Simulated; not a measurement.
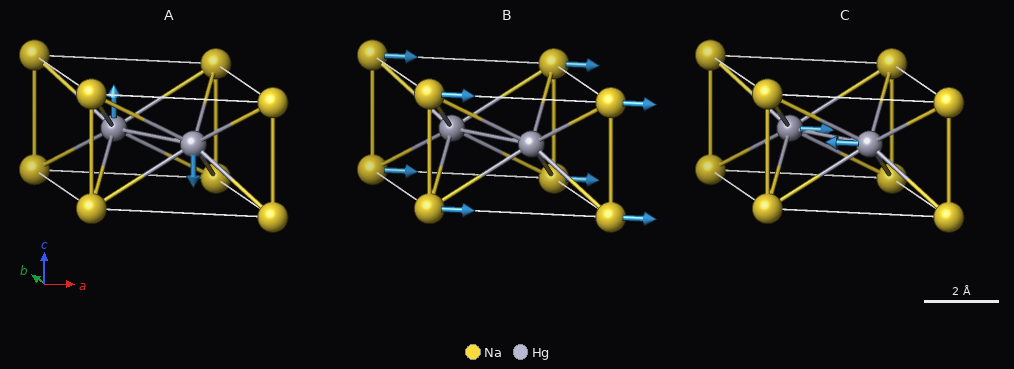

Modes of crystalline NaHg2 at 1.02 times its rest volume, space group P6/mmm (No. 191), at the zone centre (one member of each degenerate set). The blue arrows give the relative displacements of the atoms. The picture is a ball-and-stick view of the cell of the calculation, seen slightly off an axis.

Method: DFT PBEsol, scalar-relativistic, plane waves, PAW.

The frequencies depend somewhat on the k-mesh and the smearing.

**Which are infrared-active and which Raman-active?**

A is B₁g, silent by symmetry (neither infrared- nor Raman-active) (30 cm⁻¹). B is E₁u, infrared-active by symmetry (126 cm⁻¹). C is E₂g, Raman-active by symmetry (91 cm⁻¹). The crystal has a centre of inversion, so no mode is both. In a metal the free carriers screen the infrared response.

Timing: a run of the PBEsol phonon calculation behind this needed 5.4 min (wall time) on one thread of Arm Neoverse V1, with a peak memory of 1.8 GiB. The host was shared, and the program was a development build.
